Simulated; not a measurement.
# BaAlGeH (P1): convergence with k mesh

Aim: find how far k mesh must go before the results for BaAlGeH settle, at r2SCAN. This setting moves, with any that are tied to it; all else stays.

Everything below comes from runs of the program. Logs are shortened: lines on timing, memory, paths and dates and some standing lists are left out, and cuts for length are marked.

### 1 The cell of the first run

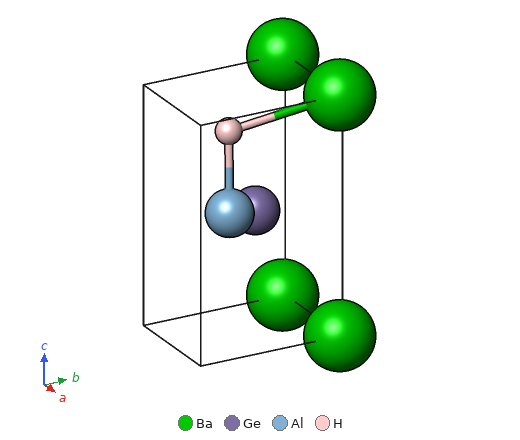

The structure, seen slightly off an axis (barium green, germanium purple, aluminium light blue, hydrogen pink).

The cell isn't the ideal one: atoms moved at random, drawn with an rms of 0.05 Å.

### 2 With k mesh 2 × 2 × 2

input.yaml reads:

```yaml
crystal:
  lattice:
    - [4.34484, 0.0, 0.0]
    - [-2.17242, 3.7627418154, 0.0]
    - [0.0, 0.0, 5.21606]
  atoms:
    - { symbol: Ba, position: [-0.009113, -0.015537, 0.000119] }
    - { symbol: Ge, position: [0.329827, 0.655634, 0.450759] }
    - { symbol: Al, position: [0.673798, 0.336208, 0.5383] }
    - { symbol: H, position: [0.666193, 0.332144, 0.877661] }
hamiltonian:
  xc: r2scan
  pseudopotentials: { kind: nc, source: spms }
kpoints:
  mp_grid: { grid: [2, 2, 2] }
scf:
  occupations: { method: gaussian, width: 0.1 }
output:
  forces: true
  stress: true
  eigenvalues: true
```

Potentials or basis: SPMS NC.

On the command line:

```console
dft run input.yaml --threads 2 --pin off --max-ram 5632MiB --backend cpu --events-out ev --progress --plain --runs-dir out
```

It took 7.5 s on 2 threads of Arm Neoverse V1, shared host; peak memory 0.63 GiB.

What came out:

```yaml
Free_energy: -3069.5199 eV
Pressure: -0.5 GPa
Largest_force: 0.667 eV/Å
Band_gap_on_the_k_mesh: 0.80 eV, indirect (least direct gap 1.24 eV)
```

### 3 With k mesh 3 × 3 × 2

input.yaml, as its differences from that of step 2:

```diff
@@ -14,3 +14,3 @@
 kpoints:
-  mp_grid: { grid: [2, 2, 2] }
+  mp_grid: { grid: [3, 3, 2] }
 scf:
```

Potentials or basis: SPMS NC.

On the command line:

```console
dft run input.yaml --threads 2 --pin off --max-ram 5632MiB --backend cpu --events-out ev --progress --plain --runs-dir out
```

Run time: 8.8 s. Hardware: 2 threads of Arm Neoverse V1, shared host; peak memory 0.59 GiB.

What came out:

| Item | Value |
| --- | --- |
| Free energy | -3070.3457 eV |
| Pressure | -0.4 GPa |
| Largest force | 0.495 eV/Å |
| Band gap on the k mesh | 1.17 eV, indirect (least direct gap 1.26 eV) |

### 4 With k mesh 4 × 4 × 3

input.yaml, as its differences from that of step 3:

```diff
@@ -14,3 +14,3 @@
 kpoints:
-  mp_grid: { grid: [3, 3, 2] }
+  mp_grid: { grid: [4, 4, 3] }
 scf:
```

On the command line:

```console
dft run input.yaml --threads 2 --pin off --max-ram 5632MiB --backend cpu --events-out ev --progress --plain --runs-dir out
```

It took 15 s on 2 threads of Arm Neoverse V1, shared host; peak memory 0.62 GiB.

What came out:

| Quantity | Value |
| --- | --- |
| Free energy | -3070.5245 eV |
| Pressure | -0.3 GPa |
| Largest force | 0.498 eV/Å |
| Band gap on the k mesh | 0.95 eV, indirect (least direct gap 1.39 eV) |

### 5 With k mesh 5 × 5 × 4

input.yaml, as its differences from that of step 4:

```diff
@@ -14,3 +14,3 @@
 kpoints:
-  mp_grid: { grid: [4, 4, 3] }
+  mp_grid: { grid: [5, 5, 4] }
 scf:
```

On the command line:

```console
dft run input.yaml --threads 2 --pin off --max-ram 5632MiB --backend cpu --events-out ev --progress --plain --runs-dir out
```

It took 25 s on 2 threads of Arm Neoverse V1, shared host; peak memory 0.66 GiB.

Results:

```yaml
Free_energy: -3070.5684 eV
Pressure: -0.3 GPa
Largest_force: 0.493 eV/Å
Band_gap_on_the_k_mesh: 0.95 eV, indirect (least direct gap 1.27 eV)
```

### 6 With k mesh 6 × 6 × 5

input.yaml, as its differences from that of step 5:

```diff
@@ -14,3 +14,3 @@
 kpoints:
-  mp_grid: { grid: [5, 5, 4] }
+  mp_grid: { grid: [6, 6, 5] }
 scf:
```

Potentials or basis: SPMS NC.

On the command line:

```console
dft run input.yaml --threads 2 --pin off --max-ram 5632MiB --backend cpu --events-out ev --progress --plain --runs-dir out
```

It took 40 s on 2 threads of Arm Neoverse V1, shared host; peak memory 0.73 GiB.

Results (log left out):

```yaml
Free_energy: -3070.5836 eV
Pressure: -0.3 GPa
Largest_force: 0.490 eV/Å
Band_gap_on_the_k_mesh: 0.89 eV, indirect (least direct gap 1.35 eV)
```

### 7 With k mesh 8 × 8 × 6

input.yaml, as its differences from that of step 6:

```diff
@@ -14,3 +14,3 @@
 kpoints:
-  mp_grid: { grid: [6, 6, 5] }
+  mp_grid: { grid: [8, 8, 6] }
 scf:
```

On the command line:

```console
dft run input.yaml --threads 2 --pin off --max-ram 5632MiB --backend cpu --events-out ev --progress --plain --runs-dir out
```

Wall time 79 s (2 threads of Arm Neoverse V1, shared host); peak memory 0.94 GiB.

Results (log left out):

- Free energy: -3070.5909 eV
- Pressure: -0.3 GPa
- Largest force: 0.490 eV/Å
- Band gap on the k mesh: 0.86 eV, indirect (least direct gap 1.27 eV)

### 8 With k mesh 10 × 10 × 7

input.yaml, as its differences from that of step 7:

```diff
@@ -14,3 +14,3 @@
 kpoints:
-  mp_grid: { grid: [8, 8, 6] }
+  mp_grid: { grid: [10, 10, 7] }
 scf:
```

On the command line:

```console
dft run input.yaml --threads 2 --pin off --max-ram 5632MiB --backend cpu --events-out ev --progress --plain --runs-dir out
```

It took 2.4 min on 2 threads of Arm Neoverse V1, shared host; peak memory 1.3 GiB.

Results (log left out):

```yaml
Free_energy: -3070.5921 eV
Pressure: -0.3 GPa
Largest_force: 0.490 eV/Å
Band_gap_on_the_k_mesh: 0.88 eV, indirect (least direct gap 1.32 eV)
```

### 9 With k mesh 12 × 12 × 9

input.yaml, as its differences from that of step 8:

```diff
@@ -14,3 +14,3 @@
 kpoints:
-  mp_grid: { grid: [10, 10, 7] }
+  mp_grid: { grid: [12, 12, 9] }
 scf:
```

Potentials or basis: SPMS NC.

On the command line:

```console
dft run input.yaml --threads 2 --pin off --max-ram 5632MiB --backend cpu --events-out ev --progress --plain --runs-dir out
```

Standard output:

```text
Warning: hamiltonian.xc reads the kinetic-energy density τ on the library's norm-conserving files, and those of Ba, Ge, Al, H were made for PBE. This build holds files of Ba, Ge, Al, H that were made for r²SCAN, which a deck under this functional can read where it names no table (hamiltonian.pseudopotentials.accuracy or source), types no xc_functional and has no exact exchange, max_exx_coeff or level of output.embedding that keeps them out. To compare such runs, type hamiltonian.pseudopotentials: {kind: paw, frozen_core: stored} on both or, where PAW refuses one, {kind: nc, accuracy: standard}
Warning: RAYON_NUM_THREADS=2 ignored (pool sized by the plan → 2); use --threads N
Engine: dft, aarch64-unknown-linux-gnu
Pseudopotentials: kind: nc
Pseudopotential: Ba, nc, valence charge 10, recommended cutoff 299.325248705868 eV (normal), Ba.nc.paw
Pseudopotential: Ge, nc, valence charge 14, recommended cutoff 680.2846561497 eV (normal), Ge.nc.paw
Pseudopotential: Al, nc, valence charge 3, recommended cutoff 380.959407443832 eV (normal), Al.nc.paw
Pseudopotential: H, nc, valence charge 1, recommended cutoff 816.3415873796399 eV (normal), H.nc.paw
Functional definition: r2SCAN
  parameter k0 = 0.174
  parameter k1 = 0.065
  parameter a1 = 4.9479
  exchange = r2scan_x(k0 = k0, k1 = k1, a1 = a1)
  correlation = r2scan_c
Crystal: 4 atoms, lattice volume = 85.275 Å³
Basis set: ecut = 816.3415873796399 eV, 4519 PW (Γ), exchange–correlation on 180×180×200 points (64 copies of the dense FFT grid, shifted against one another)
Bands: 18, of which v1, the nominal top of the filled ones, is band 14 counted from 1 (13 counted from 0)
Symmetry: 1 space group operations
Space group: P1 (ITA 1), of the structure as read, at distance tolerance 4.4e-5 Å
k-points: 650 of 1296 (time reversal used)
Non-local potential: Ba, projectors of the file, l = 0: 2, l = 1: 2, l = 2: 2, l = 3: 2
Non-local potential: Ge, projectors of the file, l = 0: 2, l = 1: 2, l = 2: 2
Non-local potential: Al, projectors of the file, l = 0: 2, l = 1: 2, l = 2: 2
Non-local potential: H, projectors of the file, l = 0: 2, l = 1: 1
Initial density: superposition of atomic densities (chi_scale 0.1, normalization cell, long waves kept (reshape's long-wave potential 0.00 eV rms))
Initial wavefunctions: pseudopotential atomic-orbital guess
Functional: x = r2scan, c = r2scan; τ floored in thin density (d = 2e-4 eV/Å³)
SCF iter   1: F=—  HF=-3071.441295 eV  |F-HF|=—  |Δ(HF+E_count)|=         —  Δρ=4.90e-2  dr2=3.00e0  dr2_τ=3.45e-1  ethr=3.10e-3  ⟨swp⟩=10.2  Hψ=92662  notcnv=0
preconditioner: auto → Resta (q_TF=auto, 2.266 Å⁻¹)  ε∞=3.2  [insulator: Δε(μ)=0.202 eV  Ē_g=10.788 eV  σ=0.100 eV  W_gap=0.83  n_scr=20 (ndim 8)  ℏωp=16.1 eV  f_vac=0.000  D(μ)=0.02/eV (n_scr^D=0)  ε∞_Penn≈3.2]
SCF iter   2: F=—  HF=-3070.688441 eV  |F-HF|=—  |Δ(HF+E_count)|=   7.53e-1  Δρ=2.25e-2  dr2=5.25e-1  dr2_τ=1.28e-1  ethr=3.10e-3  ⟨swp⟩=3.2  Hψ=29806  notcnv=0
SCF iter   3: F=—  HF=-3070.583443 eV  |F-HF|=—  |Δ(HF+E_count)|=   1.05e-1  Δρ=5.61e-3  dr2=2.83e-2  dr2_τ=4.55e-3  ethr=1.88e-3  ⟨swp⟩=4.1  Hψ=28441  notcnv=0
SCF iter   4: F=—  HF=-3070.591847 eV  |F-HF|=—  |Δ(HF+E_count)|=   8.40e-3  Δρ=1.00e-3  dr2=1.20e-3  dr2_τ=1.33e-4  ethr=1.01e-4  ⟨swp⟩=2.0  Hψ=18554  notcnv=0
SCF iter   5: F=—  HF=-3070.592353 eV  |F-HF|=—  |Δ(HF+E_count)|=   5.06e-4  Δρ=1.66e-4  dr2=2.38e-5  dr2_τ=1.73e-5  ethr=4.29e-6  ⟨swp⟩=2.0  Hψ=15033  notcnv=0
SCF iter   6: F=—  HF=-3070.592342 eV  |F-HF|=—  |Δ(HF+E_count)|=   1.14e-5  Δρ=4.17e-5  dr2=1.23e-6  dr2_τ=1.56e-6  ethr=8.50e-8  ⟨swp⟩=2.6  Hψ=22870  notcnv=0
SCF iter   7: F=—  HF=-3070.592342 eV  |F-HF|=—  |Δ(HF+E_count)|=   7.32e-7  Δρ=1.53e-5  dr2=1.58e-7  dr2_τ=1.78e-7  ethr=3.57e-10  ⟨swp⟩=12.3  Hψ=88376  notcnv=0
SCF iter   8: F=-3070.592342 eV  HF=-3070.592342 eV  |F-HF|=1.45e-9  |Δ(HF+E_count)|=   1.50e-8  Δρ=3.33e-6  dr2=8.23e-9  dr2_τ=1.17e-8  ethr=3.57e-10  ⟨swp⟩=5.5  Hψ=48528  notcnv=0
SCF 1 converged in 8 iterations: F = -3070.592342 eV  dr2 = 8.23e-9
SCF converged after 8 iterations
Free energy (F): -3070.592342 eV
Harris-Foulkes:  -3070.592342 eV  (|F-HF|=1.45e-9)
Internal energy: -3070.592342 eV  (E = F + TS)
E sigma→0 (E₀):  -3070.592342 eV
Fermi energy:    8.504913 eV
--- Per-component energies (eV) ---
  E_band       = -179.628866
  E_kinetic    = 1563.099142
  E_local      = -2260.773805  (includes V_loc(G=0)·N_el)
  E_nonlocal   = -533.001597
  E_hartree    = 803.928628
  E_xc         = -737.081247
  E_vxc        = -604.570117  (∫ρ·V_xc dr)
  E_vtau       = 47.760097  (kinetic-family band-sum trace: ∫τ·v_τ [+ j·A + Jᵃ·Aᵃ] dr)
  E_ewald      = -1906.763463
  E_smearing   = -0.000000  (= −TS)
  E_closure    = -0.000000  (closes the sum)
  Σ components = -3070.592342   (vs F -3070.592342, Δ=0.00e0)
--- Forces (eV/Å), atoms counted from 1 ---
  atom   1  Ba     0.05584299     0.19961640     0.00753637
  atom   2  Ge     0.09208371     0.32439836    -0.00260742
  atom   3  Al    -0.15533669    -0.40902515     0.21959923
  atom   4  H      0.00735128    -0.11520413    -0.22462672
  max |Σ_I F_I| component: 2.15e-4 eV/Å
--- Stress (GPa, compression-positive) ---
       -0.388941      -0.040543      -0.008213
       -0.040543      -0.158538      -0.080615
       -0.008213      -0.080615      -0.214305
  P = ⅓ Tr σ = -0.2539 GPa (-2.539 kbar)
--- Band table (eV; the first three rows and the last of 650) ---
  k-point 0: bands = ["-20.4322", "-15.0752", "-15.0728", "-14.9788", "-14.9681", "-14.9537", "-5.1950", "-4.8367", "-4.8282", "-1.8181", "3.4583", "7.1955", "7.4985", "7.7284", "9.2683", "11.5202", "11.6600", "12.6981"]
  k-point 1: bands = ["-20.4318", "-15.0752", "-15.0728", "-14.9789", "-14.9681", "-14.9537", "-5.2332", "-4.8358", "-4.8273", "-1.7287", "3.3521", "7.2678", "7.5292", "7.7633", "9.3058", "11.2214", "11.3712", "12.3412"]
  k-point 2: bands = ["-20.4309", "-15.0752", "-15.0727", "-14.9789", "-14.9681", "-14.9536", "-5.3241", "-4.8333", "-4.8248", "-1.4984", "3.0810", "7.4621", "7.6120", "7.8583", "9.3918", "10.7576", "10.9195", "11.7961"]
  k-point 649: bands = ["-20.3836", "-15.0746", "-15.0696", "-14.9797", "-14.9688", "-14.9508", "-5.4669", "-5.1613", "-4.9435", "-0.3919", "2.3418", "4.5432", "6.4023", "7.2236", "9.8701", "12.0318", "12.4312", "13.5697"]
```

It took 4.3 min on 2 threads of Arm Neoverse V1, shared host; peak memory 1.9 GiB.

What came out:

```
Free energy            : -3070.5923 eV
Pressure               : -0.3 GPa
Largest force          : 0.490 eV/Å
Band gap on the k mesh : 0.87 eV, indirect (least direct gap 1.30 eV)
```

### 10 Summary

| k mesh | energy less the tightest run, at zero smearing (meV/atom) | pressure (GPa) | largest force (eV/Å) | gap on the mesh (eV) | SCF cycles | CPU time (s) | peak memory (GiB) |
| --- | --- | --- | --- | --- | --- | --- | --- |
| 2 × 2 × 2 | 268.11 | -0.52 | 0.667 | 0.796 | 8 | 15 | 0.63 |
| 3 × 3 × 2 | 61.65 | -0.44 | 0.495 | 1.173 | 8 | 17 | 0.59 |
| 4 × 4 × 3 | 16.97 | -0.34 | 0.498 | 0.951 | 8 | 30 | 0.62 |
| 5 × 5 × 4 | 5.97 | -0.31 | 0.493 | 0.950 | 8 | 50 | 0.66 |
| 6 × 6 × 5 | 2.18 | -0.28 | 0.490 | 0.895 | 8 | 80 | 0.73 |
| 8 × 8 × 6 | 0.37 | -0.26 | 0.490 | 0.855 | 8 | 160 | 0.94 |
| 10 × 10 × 7 | 0.06 | -0.26 | 0.490 | 0.877 | 8 | 280 | 1.3 |
| 12 × 12 × 9 | 0.00 | -0.25 | 0.490 | 0.869 | 8 | 510 | 1.9 |

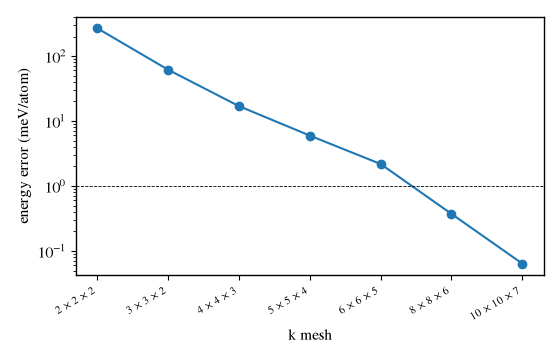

Size of the energy error against the tightest run, which is left out; errors under 0.01 meV/atom are drawn at 0.01, and the dashed line marks 1 meV/atom.

Against the tightest run, the energy stays within 1 meV/atom from 8 × 8 × 6 on; the pressure stays within 0.1 GPa from 4 × 4 × 3 on; the largest force stays within 0.005 eV/Å from 5 × 5 × 4 on; the gap on the mesh stays within 0.01 eV from 10 × 10 × 7 on. Meshes of other sizes hit other points, so gaps and Fermi surfaces needn't settle smoothly. The tightest run that finished is the yardstick and may itself not be fully converged.

Caveats: the meta-GGA runs on potentials made for a GGA; odd divisions of the mesh miss points on the zone boundary, where band edges often lie, so the gap on the mesh can be too wide; the potentials were made for another functional, which shifts forces and pressure; spin-orbit coupling is left out, which moves the levels of the heavy elements.
